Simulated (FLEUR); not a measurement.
## Energy of RuN along an even scaling of the cell

System: RuN (F-43m, 2 atoms in the cell).
Method: Kohn-Sham DFT of a periodic cell, PBE, all-electron, no spin polarisation (FLEUR MaX-R8.1 (later development tree)).

The 7 runs differ only in the geometry, by an even scaling of the cell at fixed fractional positions. The structure derives from a Materials Project entry.

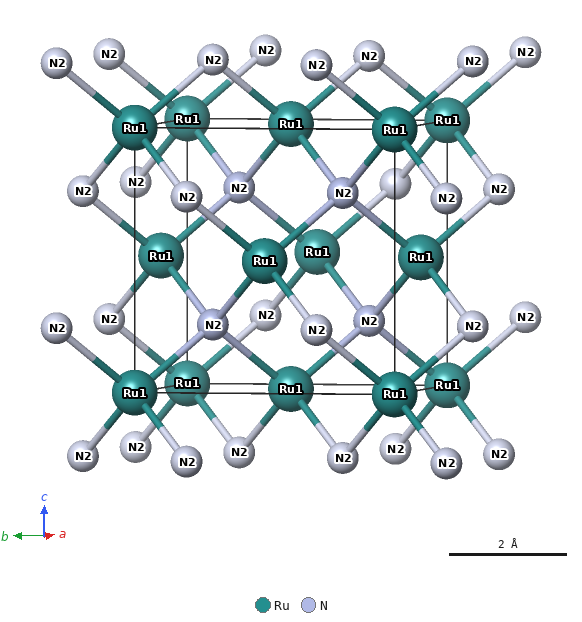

Figure 1. The structure of run 4 (ball-and-stick view of the cell 4 times as large as that of the calculation, set on its symmetry axes, seen at an oblique angle; neighbours outside the cell are drawn fainter; atoms are numbered from 1 in the order of the input).

### Input of run 4
```
<?xml version="1.0" encoding="UTF-8" standalone="no"?>
<fleurInput fleurInputVersion="0.39">
   <comment>
      RuN                                                                                                 
   </comment>
   <calculationSetup>
      <cutoffs Kmax="5.45" Gmax="16.9" GmaxXC="16.9" numbands="0"/>
      <scfLoop itmax="60" minDistance="0.00001" maxIterBroyd="15" imix="Anderson" alpha="0.05" precondParam="0.0" spinf="2.0" sdNocoIR="T"/>
      <coreElectrons ctail="T" frcor="F" kcrel="0" coretail_lmax="0"/>
      <xcFunctional name="pbe" relativisticCorrections="F"/>
      <magnetism jspins="1"/>
      <soc l_soc="F" theta="0.0" phi="0.0" spav="F"/>
      <expertModes spex="0" secvar="F"/>
      <geometryOptimization l_f="T" forcealpha="1.0" forcemix="BFGS" epsdisp="0.0005" epsforce="0.0002"/>
      <ldaU l_linMix="F" mixParam="0.05" spinf="1.0"/>
   </calculationSetup>
   <cell>
      <bzIntegration valenceElectrons="21.0" mode="hist" fermiSmearingEnergy="0.00183747">
         <kPointListSelection listName="default-1"/>
         <!-- k-points included here -->
         <xi:include xmlns:xi="http://www.w3.org/2001/XInclude" href="kpts.xml"> </xi:include>
      </bzIntegration>
      <!-- symmetry operations included here -->
      <xi:include xmlns:xi="http://www.w3.org/2001/XInclude" href="sym.xml"> </xi:include>
      <bulkLattice scale="1.0">
         <bravaisMatrix>
            <row-1>    0.0000000000000000     4.3126139088162700     4.3126139088162700</row-1>
            <row-2>    4.3126139088162700     0.0000000000000000     4.3126139088162700</row-2>
            <row-3>    4.3126139088162700     4.3126139088162700     0.0000000000000000</row-3>
         </bravaisMatrix>
      </bulkLattice>
   </cell>
   <atomSpecies>
      <species name="Ruthenium (Ru)" element="Ru" atomicNumber="44">
         <mtSphere radius="2.03" gridPoints="695" logIncrement="0.018"/>
         <atomicCutoffs lmax="8" lnonsphr="6"/>
         <electronConfig flipSpins="F">
            <coreConfig>(1s1/2) (2s1/2) (2p1/2) (2p3/2) (3s1/2) (3p1/2) (3p3/2) (3d3/2) (3d5/2)</coreConfig>
            <valenceConfig>(4s1/2) (4p1/2) (4p3/2) (5s1/2) (4d3/2) (4d5/2)</valenceConfig>
            <stateOccupation state="(5s1/2)" spinUp="0.500000" spinDown="0.500000"/>
            <stateOccupation state="(4d3/2)" spinUp="1.400000" spinDown="1.400000"/>
            <stateOccupation state="(4d5/2)" spinUp="2.100000" spinDown="2.100000"/>
         </electronConfig>
         <energyParameters s="5" p="5" d="4" f="4"/>
         <lo type="SCLO" l="0" n="4" eDeriv="0"/>
         <lo type="SCLO" l="1" n="4" eDeriv="0"/>
         <lo type="SCLO" l="1" n="4" eDeriv="1"/>
         <lo type="SCLO" l="2" n="4" eDeriv="2"/>
         <lo type="SCLO" l="3" n="4" eDeriv="2"/>
      </species>
      <species name="Nitrogen (N)" element="N" atomicNumber="7">
         <mtSphere radius="1.32" gridPoints="451" logIncrement="0.023"/>
         <atomicCutoffs lmax="8" lnonsphr="6"/>
         <electronConfig flipSpins="F">
            <coreConfig>(1s1/2)</coreConfig>
            <valenceConfig>(2s1/2) (2p1/2) (2p3/2)</valenceConfig>
            <stateOccupation state="(2p1/2)" spinUp="0.500000" spinDown="0.500000"/>
            <stateOccupation state="(2p3/2)" spinUp="1.000000" spinDown="1.000000"/>
         </electronConfig>
         <energyParameters s="2" p="2" d="3" f="4"/>
         <lo type="SCLO" l="0" n="2" eDeriv="2"/>
         <lo type="SCLO" l="1" n="2" eDeriv="2"/>
         <lo type="SCLO" l="2" n="3" eDeriv="2"/>
      </species>
   </atomSpecies>
   <atomGroups>
      <atomGroup species="Ruthenium (Ru)">
         <relPos label="                   1">.0000000000 .0000000000 .0000000000</relPos>
         <force calculate="T" relaxXYZ="TTT"/>
      </atomGroup>
      <atomGroup species="Nitrogen (N)">
         <relPos label="                   2">1.000/4.000 1.000/4.000 1.000/4.000</relPos>
         <force calculate="T" relaxXYZ="TTT"/>
      </atomGroup>
   </atomGroups>
   <output dos="F" band="F" slice="F">
      <checks vchk="F" cdinf="F"/>
      <bandDOS minEnergy="-.5*Htr" maxEnergy="0.5*Htr" sigma="0.015" storeEVData="T"/>
      <vacuumDOS vacdos="F" integ="F" star="F" nstars="0" locx1="0.0" locy1="0.0" locx2="0.0" locy2="0.0" nstm="0" tworkf="0.0"/>
      <unfoldingBand unfoldBand="F" supercellX="1" supercellY="1" supercellZ="1"/>
      <plotting iplot="0" polar="F">
         <plot TwoD="T" vec1="  1.0  0.0  0.0" vec2="  0.0  1.0  0.0" vec3="  0.0  0.0  1.0" zero="  0.0  0.0  0.0" file="plot"/>
      </plotting>
      <chargeDensitySlicing numkpt="0" minEigenval="0.0" maxEigenval="0.0" nnne="0" pallst="F"/>
      <specialOutput eonly="F"/>
      <moessbauerParams electricFieldGradient="T" isomerShift="T" coreHyperfine="T" valenceHyperfine="T"/>
      <magneticCircularDichroism mcd="F" energyLo="-10.0" energyUp="0.0"/>
   </output>
  <!-- We include the file relax.xml here to enable relaxations (see documentation) -->
  <xi:include xmlns:xi="http://www.w3.org/2001/XInclude" href="relax.xml"> <xi:fallback/> </xi:include>
</fleurInput>
```

Command:
```bash
inpgen -f crystal.txt -profile fastHighL; fleur_MPI
```

Lattice vectors (Å) and fractional positions of run 4:
```
   0.000000    2.282137    2.282137
   2.282137    0.000000    2.282137
   2.282137    2.282137    0.000000
Ru  0.000000  0.000000  0.000000
N   0.250000  0.250000  0.250000
```

Run 5 has the same physical settings and fractional positions; its lattice vectors (Å) are:
```
   0.000000    2.297251    2.297251
   2.297251    0.000000    2.297251
   2.297251    2.297251    0.000000
```

### Results, with one run withheld

| run | volume per atom (Å³) | free energy per atom, from the lowest run given (meV) |
| --- | --- | --- |
| 1 | 11.173 | 25.69 |
| 2 | 11.410 | 8.19 |
| 3 | 11.648 | 0.00 |
| 4 | 11.886 | 0.12 |
| 5 | 12.123 | ? |
| 6 | 12.361 | 21.85 |
| 7 | 12.599 | 41.96 |

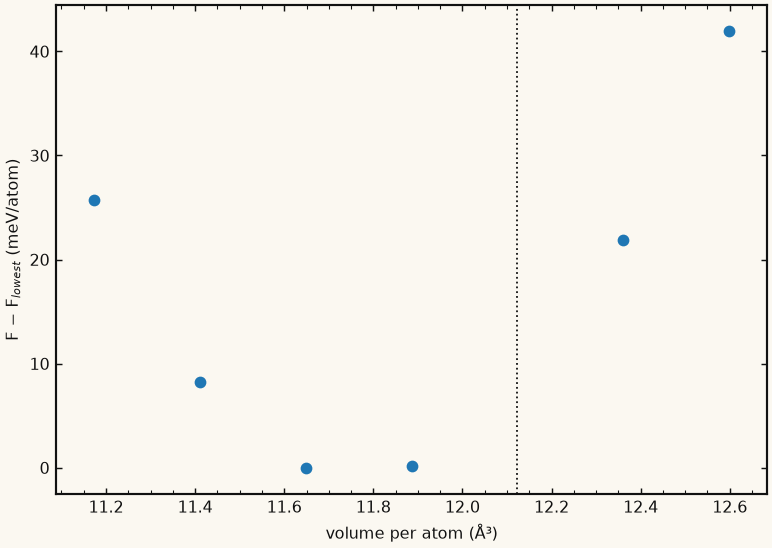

Figure 2. Free energy per atom of the runs given; the dotted line marks run 5.

Estimate the energy of run 5 from the others.

A cubic polynomial in V^(−2/3) (the Birch–Murnaghan form), fitted to the 6 runs given, misses them by at most 0.01 meV per atom. With x = V^(−2/3) − 0.19263 Å⁻², it reads F = −0.62622 − 838.54 x + 5.7795e+05 x² + 1.0222e+06 x³ (meV per atom). At run 5 it gives 7.66 meV per atom, and the run itself gives 7.71. The fit has its minimum at 11.762 Å³ per atom, where V d²F/dV² gives 263 GPa: the bulk modulus at this level, since symmetry fixes the shape and the positions.

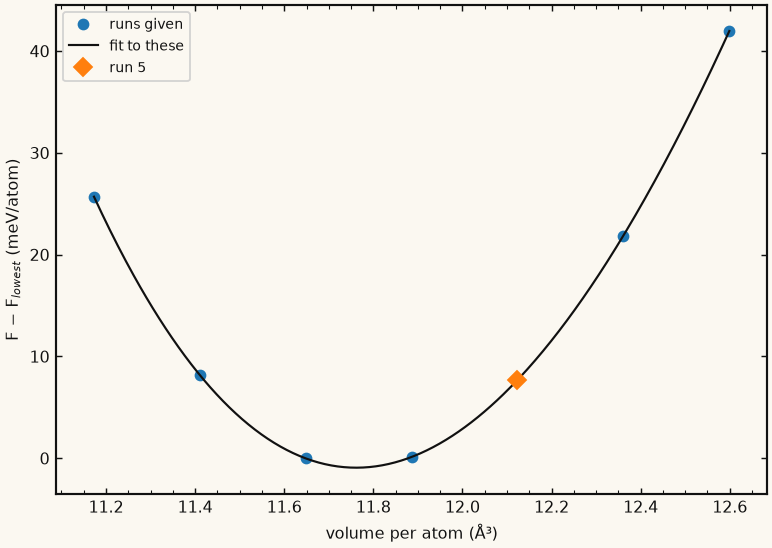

Figure 3. The fit and the withheld run.

### Output (run 5)
```
Welcome to FLEUR        (www.flapw.de)
      MaX-Release 8.1          (www.max-centre.eu)

 ========== k-point set info ==========
 Selected k-point list: default-1
 k-point list type: mesh
 10 x 10 x 10
 Number of k points: 47

 ------------Calculation Setup---------------------------
 Number of MPI-tasks      :            1
 Number of PE/node        :            1
 Number of OMP-threads    :            1
 Most efficient MPI parallelization for:
           1          47
 Additional eigenvalue parallelization possible
 Number of basis functions:          529
 Approximate size of matrices (H+S) per k-point:         0.008 GB
 --------------------------------------------------------

 Iteration:     1   Distance:      32.97903600 me/bohr^3

 Iteration:     2   Distance:      26.70146297 me/bohr^3

 Iteration:     3   Distance:      11.02822160 me/bohr^3

 Iteration:     4   Distance:      10.66667008 me/bohr^3

 Iteration:     5   Distance:       3.12513921 me/bohr^3

 Iteration:     6   Distance:       1.54880835 me/bohr^3

 Iteration:     7   Distance:       0.37504555 me/bohr^3

 Iteration:     8   Distance:       0.11360162 me/bohr^3

 Iteration:     9   Distance:       0.04468942 me/bohr^3

 Iteration:    10   Distance:       0.00675622 me/bohr^3

 Iteration:    11   Distance:       0.00899384 me/bohr^3

 Iteration:    12   Distance:       0.00085569 me/bohr^3

 Iteration:    13   Distance:       0.00027804 me/bohr^3

 Iteration:    14   Distance:       0.00006327 me/bohr^3

 Iteration:    15   Distance:       0.00000243 me/bohr^3

 ********************************************************************
 Run finished successfully
 Stop message:
   all done
 ********************************************************************
```

Notes: The cell holds an odd number of electrons but the run has no spin polarisation, so it comes out as a metal.

Wall times with 2 atoms in the input: PBE equation of state (6 runs), 90 s to 1.9 min each; PBE single point, 2 min. They ran on one thread of Arm Neoverse V1. The times give a sense of scale, and aren't a controlled comparison. The hosts were shared with other jobs.
